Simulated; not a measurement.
Zr$_{8}$CuO$_{16}$ (cell with a defect)

```
Zr O Cu
1.0
     0.00000   -7.24200    0.00000
     7.24200    0.00000    0.00000
    -3.62100    3.62100    5.28244
Zr O Cu
8 16 1
Direct
  0.46017 0.48516 0.96289
  0.00540 0.53547 0.03109
  0.50173 0.03058 0.03470
  0.94665 0.98414 0.95121
  0.48720 0.52581 0.46702
  0.98449 0.53251 0.53648
  0.48997 0.02382 0.54114
  0.97745 0.00624 0.47232
  0.38293 0.66893 0.26417
  0.99863 0.67698 0.36447
  0.50432 0.18201 0.36696
  0.88271 0.16916 0.26774
  0.68832 0.35943 0.87244
  0.10102 0.38342 0.76929
  0.60282 0.88282 0.76658
  0.17412 0.86284 0.87028
  0.82759 0.61088 0.73399
  0.33314 0.56329 0.66747
  0.82263 0.00562 0.64154
  0.33111 0.09636 0.75121
  0.14206 0.31545 0.14631
  0.62138 0.40652 0.23858
  0.10933 0.89055 0.22617
  0.64145 0.81384 0.14393
  0.23176 0.24684 0.43610
```

The SCF solution may not be the lowest one; the program warned that a starting moment wasn't kept; spin-polarised.

Level of theory: DFT PBE, scalar-relativistic, plane waves, PAW.

**What can the converged valence pseudo-density and electron localisation function tell about the bonding?**

Zr–O (2.07 Å): ρ at the midpoint is about 0.73 e/Å³; the ELF peaks at about 0.85 in the valence shell of O, 0.6 Å from its nucleus, and drops to about 0.25 between the two atoms; no shared electron pair shows on this line.
Zr–O (2.12 Å): ρ is about 0.64 e/Å³ halfway; the ELF peaks at about 0.85 in the valence shell of O, 0.6 Å from its nucleus, and drops to about 0.20 between the two atoms: no localised pair shows between them.

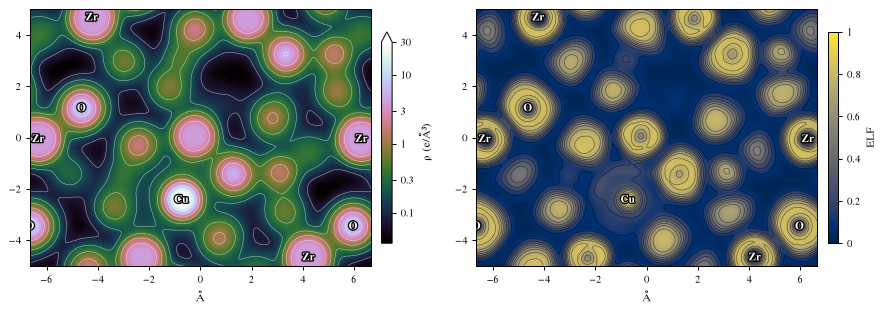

Computed valence pseudo-density and electron localisation function on the (111) plane of the calculation cell, in this order. Atoms just off the plane (Zr, 0.3 Å away and O, 0.3 Å away) can leave unmarked features too.

In a PAW calculation such maps are meaningful between the atoms, not at the nuclei.

Timing: a run of the PBE relaxation behind this (25 atoms in its input) took 3.7 min of wall time on 4 threads of AMD EPYC 9R45 (Zen 5), with a peak memory of 2.3 GiB. The command was `dft run input.yaml --threads 4 --pin off --max-ram 8192MiB --backend cpu --events-out ev --progress --plain --runs-dir out`. The host was shared, and the program was a development build.
